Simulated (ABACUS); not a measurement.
**Run report: GaN, geometry relaxation (part 4 of 4)**

Continued. System: GaN (4 atoms in the cell). Method: Kohn-Sham DFT of a periodic cell, LDA-PW92, GBRV ultrasoft 1.5 LDA, no spin polarisation (ABACUS 3.10.1); cutoff 544.23 eV, 8×8×4 k-mesh, fermi-dirac of 0.05 eV. The structure derives from an entry of the Crystallography Open Database.

Geometry of the input (Å; fractional positions):
```
3.1800  0.0000  0.0000
-1.5900  2.7540  0.0000
0.0000  0.0000  5.1660
Ga 0.6667  0.3333  0.5000
Ga 0.3333  0.6667  0.0000
N  0.6667  0.3333  0.8750
N  0.3333  0.6667  0.3750
```

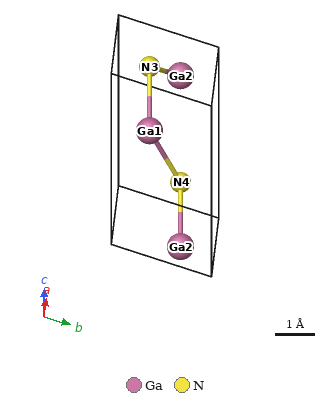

Fig. 1: The geometry at step 3 of the log (ball-and-stick view of the cell of the calculation, seen at an oblique angle; atoms are numbered from 1 in the order of the input).

Log, continued
```
 STATE ENERGY(eV) AND OCCUPATIONS    NSPIN == 1
 1/8 kpoint (Cartesian) = 0.00000 0.00000 0.00000 (1303 pws)
       1     -81.243447       0.007812
       2     -81.241477       0.007812
       3     -81.239915       0.007812
       4     -81.239915       0.007812
       5     -81.239709       0.007812
       6     -81.239709       0.007812
       7      -5.073840       0.007812
       8      -4.066454       0.007812
       9      -2.463525       0.007812
      10      -2.446163       0.007812
      11      -2.446163       0.007812
      12      -2.378055       0.007812
      13      -2.378055       0.007812
      14      -2.161263       0.007812
      15      -2.161263       0.007812
      16      -2.052009       0.007812
      17      -2.052009       0.007812
      18      -0.710757       0.007812
      19       3.707075       0.007812
      20       9.998596       0.007812
      21       9.998596       0.007812
      22      11.026477       0.007812
      23      11.085351       0.007812
      24      11.085351       0.007812
      25      13.227882       0.000000
      26      15.465509       0.000000
      27      20.300706       0.000000
      28      21.002368       0.000000
      29      21.002368       0.000000

 2/8 kpoint (Cartesian) = -0.12616 0.07284 0.00000 (1311 pws)
       1     -81.243430       0.046875
       2     -81.240900       0.046875
       3     -81.240638       0.046875
       4     -81.240355       0.046875
       5     -81.240252       0.046875
       6     -81.239841       0.046875
       7      -4.909451       0.046875
       8      -4.025148       0.046875
       9      -2.444957       0.046875
      10      -2.422355       0.046875
      11      -2.399614       0.046875
      12      -2.357421       0.046875
      13      -2.344889       0.046875
      14      -2.175961       0.046875
      15      -2.162368       0.046875
      16      -2.080450       0.046875
      17      -2.048226       0.046875
      18      -0.592775       0.046875
      19       3.938023       0.046875
      20       8.908396       0.046875
      21       9.672174       0.046875
      22       9.950594       0.046875
      23      10.861778       0.046875
      24      10.938445       0.046875
      25      14.223489       0.000000
      26      16.326928       0.000000
      27      19.706640       0.000000
      28      20.226971       0.000000
      29      21.394741       0.000000

 3/8 kpoint (Cartesian) = -0.25233 0.14568 0.00000 (1298 pws)
       1     -81.243077       0.046875
       2     -81.241330       0.046875
       3     -81.240621       0.046875
       4     -81.240536       0.046875
       5     -81.240289       0.046875
       6     -81.239861       0.046875
       7      -4.520782       0.046875
       8      -3.947229       0.046875
       9      -2.402081       0.046875
      10      -2.380002       0.046875
      11      -2.313649       0.046875
      12      -2.264449       0.046875
      13      -2.208427       0.046875
      14      -2.197293       0.046875
      15      -2.144812       0.046875
      16      -2.081650       0.046875
      17      -2.039988       0.046875
      18      -0.291036       0.046875
      19       4.556565       0.046875
      20       6.922279       0.046875
      21       8.191494       0.046875
      22       8.997790       0.046875
      23      10.318981       0.046875
      24      10.560709       0.046875
      25      15.506583       0.000000
      26      17.086941       0.000000
      27      18.425760       0.000000
      28      19.634226       0.000000
      29      21.306162       0.000000

 4/8 kpoint (Cartesian) = -0.37849 0.21852 0.00000 (1308 pws)
       1     -81.242824       0.046875
       2     -81.242133       0.046875
       3     -81.241380       0.046875
       4     -81.240868       0.046875
       5     -81.240745       0.046875
       6     -81.239920       0.046875
       7      -4.186304       0.046875
       8      -3.898587       0.046875
       9      -2.388999       0.046875
      10      -2.363611       0.046875
      11      -2.270772       0.046875
      12      -2.206582       0.046875
      13      -2.187813       0.046875
      14      -2.167195       0.046875
      15      -2.093356       0.046875
      16      -2.029406       0.046875
      17      -1.501773       0.046875
      18      -0.049132       0.046875
      19       4.770001       0.046875
      20       5.901258       0.046875
      21       6.670767       0.046875
      22       8.418963       0.046875
      23       9.405018       0.046875
      24      10.184997       0.046875
      25      16.109090       0.000000
      26      16.816095       0.000000
      27      17.442816       0.000000
      28      19.634935       0.000000
      29      21.471615       0.000000

 5/8 kpoint (Cartesian) = 0.50466 0.87410 0.00000 (1308 pws)
       1     -81.242612       0.023438
       2     -81.242173       0.023438
       3     -81.241700       0.023438
       4     -81.241307       0.023438
       5     -81.240694       0.023438
       6     -81.240009       0.023438
       7      -4.076736       0.023438
       8      -3.886191       0.023438
       9      -2.394289       0.023438
      10      -2.363118       0.023438
      11      -2.257868       0.023438
      12      -2.212101       0.023438
      13      -2.159293       0.023438
      14      -2.148514       0.023438
      15      -2.062859       0.023438
      16      -2.022698       0.023438
      17      -0.826513       0.023438
      18      -0.245037       0.023438
      19       4.386451       0.023438
      20       5.612295       0.023438
      21       6.668343       0.023438
      22       8.197821       0.023438
      23       8.736295       0.023438
      24      10.032897       0.023438
      25      16.090955       0.000000
      26      16.751153       0.000000
      27      17.074281       0.000000
      28      19.795824       0.000000
      29      21.492612       0.000000

 6/8 kpoint (Cartesian) = -0.12616 0.21852 0.00000 (1302 pws)
       1     -81.243147       0.046875
       2     -81.241059       0.046875
       3     -81.240864       0.046875
       4     -81.240510       0.046875
       5     -81.240083       0.046875
       6     -81.239985       0.046875
       7      -4.631583       0.046875
       8      -3.966826       0.046875
       9      -2.404097       0.046875
      10      -2.396837       0.046875
      11      -2.327359       0.046875
      12      -2.322336       0.046875
      13      -2.227283       0.046875
      14      -2.194761       0.046875
      15      -2.157541       0.046875
      16      -2.114621       0.046875
      17      -2.036960       0.046875
      18      -0.379673       0.046875
      19       4.368122       0.046875
      20       7.690023       0.046875
      21       8.340821       0.046875
      22       9.295225       0.046875
      23      10.484634       0.046875
      24      10.524639       0.046875
      25      15.300421       0.000000
      26      17.398132       0.000000
      27      19.057848       0.000000
      28      19.079699       0.000000
      29      21.555584       0.000000

[... levels at 2 further k points ...]

------------------------------------------------------------------------------------------
 TOTAL-FORCE (eV/Angstrom)
------------------------------------------------------------------------------------------
                       Ga1         0.0000000000         0.0000000000        -0.0156198038
                       Ga2         0.0000000000         0.0000000000        -0.0156198038
                        N1         0.0000000000         0.0000000000         0.0156198038
                        N2         0.0000000000         0.0000000000         0.0156198038
------------------------------------------------------------------------------------------

----------------------------------------------------------------
 TOTAL-STRESS (KBAR)
----------------------------------------------------------------
        -0.3105836926         0.0000000000         0.0000000000
         0.0000000000        -0.3105836926         0.0000000000
         0.0000000000         0.0000000000        -0.1322892496
----------------------------------------------------------------
 TOTAL-PRESSURE: -0.251152 KBAR

 Largest gradient in force is 0.015620 eV/A.
 Threshold is 0.020000 eV/A.

 Largest gradient in stress is 0.310584 kbar.
 Threshold is 0.500000 kbar.

 Relaxation is converged!

 --------------------------------------------
 !FINAL_ETOT_IS -11843.1854449618604121 eV
 --------------------------------------------
```

Trajectory as extended XYZ (Å, eV, eV/Å), 7 frames, from step=0 to step=6
```
4
Lattice="3.1800 0.0000 0.0000 -1.5900 2.7540 0.0000 0.0000 0.0000 5.1660" Properties=species:S:1:pos:R:3:forces:R:3 step=0 energy=-11843.16782 pressure_GPa=-4.53
Ga    1.5900    0.9180    2.5830    0.0000   0.0000  -0.1258
Ga    0.0000    1.8360    0.0000    0.0000   0.0000  -0.1258
N     1.5900    0.9180    4.5202    0.0000   0.0000   0.1258
N     0.0000    1.8360    1.9372    0.0000   0.0000   0.1258
4
Lattice="3.1211 0.0000 0.0000 -1.5606 2.7030 0.0000 0.0000 0.0000 5.1094" Properties=species:S:1:pos:R:3:forces:R:3 step=1 energy=-11843.16686 pressure_GPa=5.32
Ga    1.5606    0.9010    2.5485    0.0000   0.0000   0.1068
Ga    0.0000    1.8020    5.1032    0.0000   0.0000   0.1068
N     1.5606    0.9010    4.4770    0.0000   0.0000  -0.1068
N     0.0000    1.8020    1.9223    0.0000   0.0000  -0.1068
4
Lattice="3.1504 0.0000 0.0000 -1.5752 2.7283 0.0000 0.0000 0.0000 5.1376" Properties=species:S:1:pos:R:3:forces:R:3 step=2 energy=-11843.18545 pressure_GPa=0.05
Ga    1.5752    0.9094    2.5657    0.0000   0.0000   0.0147
Ga    0.0000    1.8189    5.1345    0.0000   0.0000   0.0147
N     1.5752    0.9094    4.4985    0.0000   0.0000  -0.0147
N     0.0000    1.8189    1.9297    0.0000   0.0000  -0.0147
4
Lattice="3.1509 0.0000 0.0000 -1.5755 2.7288 0.0000 0.0000 0.0000 5.1383" Properties=species:S:1:pos:R:3:forces:R:3 step=3 energy=-11843.18540 pressure_GPa=-0.01
Ga    1.5755    0.9096    2.5667    0.0000   0.0000  -0.0323
Ga    0.0000    1.8192    5.1359    0.0000   0.0000  -0.0323
N     1.5755    0.9096    4.4985    0.0000   0.0000   0.0323
N     0.0000    1.8192    1.9293    0.0000   0.0000   0.0323
4
Lattice="3.1505 0.0000 0.0000 -1.5753 2.7284 0.0000 0.0000 0.0000 5.1377" Properties=species:S:1:pos:R:3:forces:R:3 step=4 energy=-11843.18545 pressure_GPa=0.06
Ga    1.5753    0.9095    2.5659    0.0000   0.0000  -0.0051
Ga    0.0000    1.8189    5.1347    0.0000   0.0000  -0.0051
N     1.5753    0.9095    4.4985    0.0000   0.0000   0.0051
N     0.0000    1.8189    1.9296    0.0000   0.0000   0.0051
4
Lattice="3.1508 0.0000 0.0000 -1.5754 2.7287 0.0000 0.0000 0.0000 5.1384" Properties=species:S:1:pos:R:3:forces:R:3 step=5 energy=-11843.18544 pressure_GPa=-0.07
Ga    1.5754    0.9096    2.5662    0.0000   0.0000  -0.0128
Ga    0.0000    1.8191    5.1354    0.0000   0.0000  -0.0128
N     1.5754    0.9096    4.4991    0.0000   0.0000   0.0128
N     0.0000    1.8191    1.9299    0.0000   0.0000   0.0128
4
Lattice="3.1506 0.0000 0.0000 -1.5753 2.7285 0.0000 0.0000 0.0000 5.1380" Properties=species:S:1:pos:R:3:forces:R:3 step=6 energy=-11843.18544 pressure_GPa=-0.03
Ga    1.5753    0.9095    2.5660    0.0000   0.0000  -0.0156
Ga    0.0000    1.8190    5.1350    0.0000   0.0000  -0.0156
N     1.5753    0.9095    4.4987    0.0000   0.0000   0.0156
N     0.0000    1.8190    1.9297    0.0000   0.0000   0.0156
```

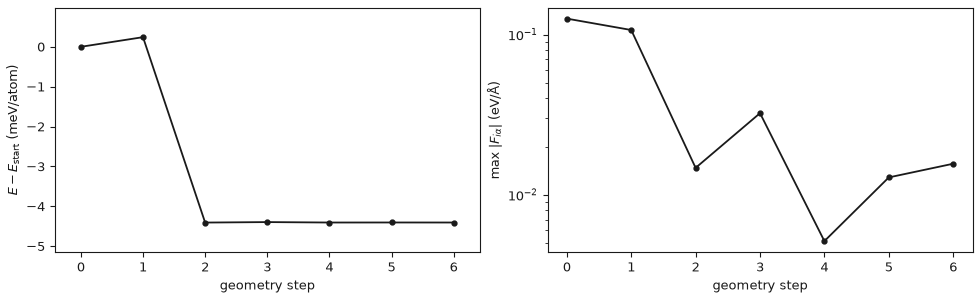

Fig. 2: Progress of the relaxation, step by step (steps are counted from 0).

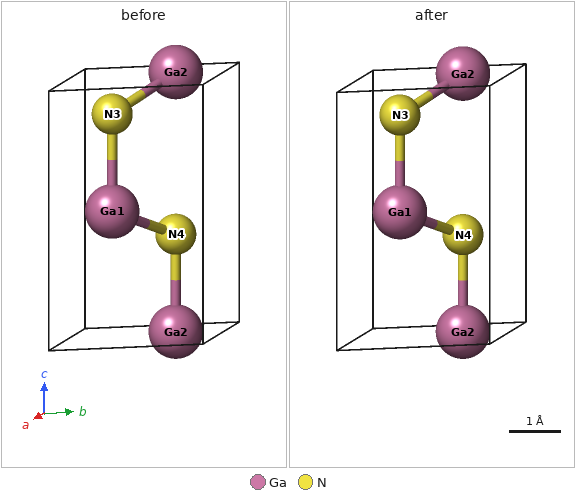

Fig. 3: Before (left) and after (right) the relaxation, at one scale (ball-and-stick view of the cell of the calculation, seen slightly off an axis). The atoms keep their places relative to the cell (all moves are under 0.005 Å). Cell: a = b 3.180 → 3.151 Å (−0.9 %), c 5.166 → 5.138 Å (−0.5 %). Volume −2.4 %. Among the contacts that change: Ga1–N4 1.946 → 1.927 Å, Ga1–N3 1.937 → 1.933 Å. The space group stays P6_3mc (No. 186). The energy falls by 4.4 meV per atom in 6 geometry steps. Largest force component: 0.13 eV/Å at the start, 0.016 eV/Å at the end. Pressure: −4.53 GPa at the start and −0.03 GPa at the end. (Atoms are counted from 1 in the order of the input.)

Command: `OMP_NUM_THREADS=1 mpirun -np 4 abacus > log`.
